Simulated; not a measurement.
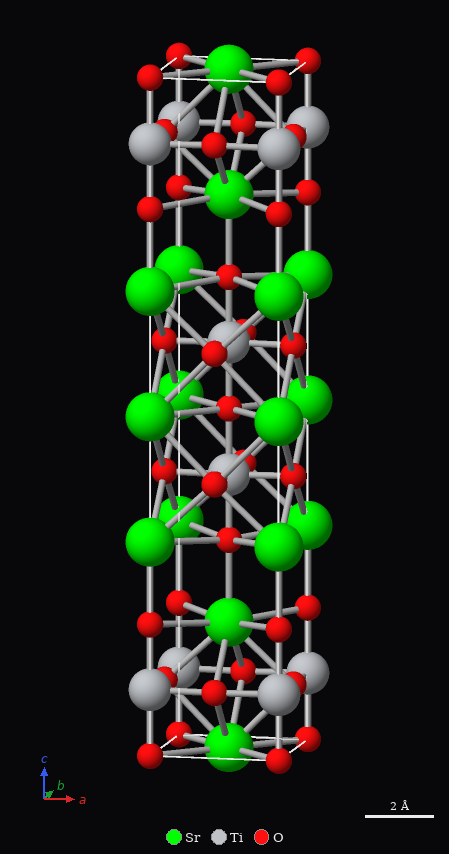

An orthographic ball-and-stick view of the structure, slightly off an axis. The wireframe shows the conventional unit cell.

The composition is Sr$_{3}$Ti$_{2}$O$_{7}$.

> Describe the environment of the Ti atoms.

Six O in an octahedral arrangement at about 2.0 Å.

> What is the topology of the bonding, in broad terms?

With all bonds counted the structure is a three-dimensional framework. Leaving out the bonds to Sr, what remains is Ti2O7 layers parallel to (001).

It goes back to a structure as deposited in the Crystallography Open Database. Earlier steps of the study, as a rule a relaxation of our own, may have changed the cell and positions, so they can lie some per cent off the listed ones. It was run through an electronic-structure code as a DFT input.

Cost: the r2SCAN+U single point behind this (12 atoms in its input) took 28 s of wall time on 2 threads of Intel Xeon 6975P-C (Granite Rapids), with a peak memory of 1.7 GiB. The host was shared, and the program was a development build.
